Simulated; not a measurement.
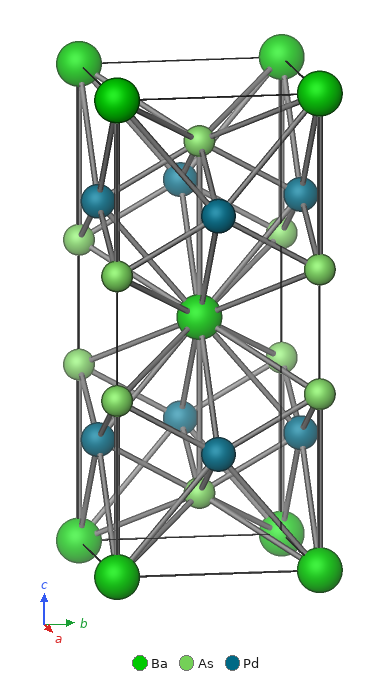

Ball-and-stick representation of a periodic structure, projected slightly off an axis. The conventional unit cell is outlined; an atom on or near a face, edge or corner is repeated at each equivalent position.

BaAs$_{2}$Pd$_{2}$, ThCr₂Si₂ type, space group I4/mmm (No. 139), a = 4.523 Å, b = 4.523 Å, c = 10.623 Å, α = 90.00°, β = 90.00°, γ = 90.00°. The initial geometry was a structure listed in the Materials Project. Earlier steps of the study may have refined or changed the cell and positions. The program was used for an electronic-structure calculation on it.

This one geometry was computed with an electronic-structure code (DFT, plane waves, PAW) at four levels of theory: PBE with spin-orbit coupling, LDA, PBE and r2SCAN.

> Which level gives the highest pressure at this volume, and what does that say about its equilibrium volume?

Highest: PBE with spin-orbit coupling (0.0 GPa) and PBE (0.0 GPa), which points to the largest equilibrium volume. Lowest, with the smallest volume: LDA (-6.9 GPa). Levels within 0.5 GPa of each other can't be told apart.

> How does the band gap change with the level of theory?

All levels give a metal.

> Collect the results in a table.

| level | cutoff (eV) | k-mesh of the run's cell | gap (eV) | pressure (GPa) |
| --- | --- | --- | --- | --- |
| PBE with spin-orbit coupling | 420 | 12×12×12 | metal | 0.0 |
| LDA | 420 | 12×12×12 | metal | -6.9 |
| PBE | 420 | 12×12×12 | metal | 0.0 |
| r2SCAN | 500 | 12×12×12 | metal | -1.6 |

Gaps are taken on the k-mesh, the band path or extra points of each run.

Wall time of the runs with 5 atoms in the input: PBE single point, 96 s; LDA single point, 98 s; r2SCAN single point, 2.7 min; PBE single point with spin-orbit coupling, 6.7 min. They ran on 2 threads of Arm Neoverse V2. Launch command: `dft run input.yaml --threads 2 --pin off --max-ram 5120MiB --backend cpu --events-out ev --progress --plain --runs-dir out`. The times give a sense of scale, and aren't a controlled comparison. The hosts were shared with other jobs. The program was a development build.
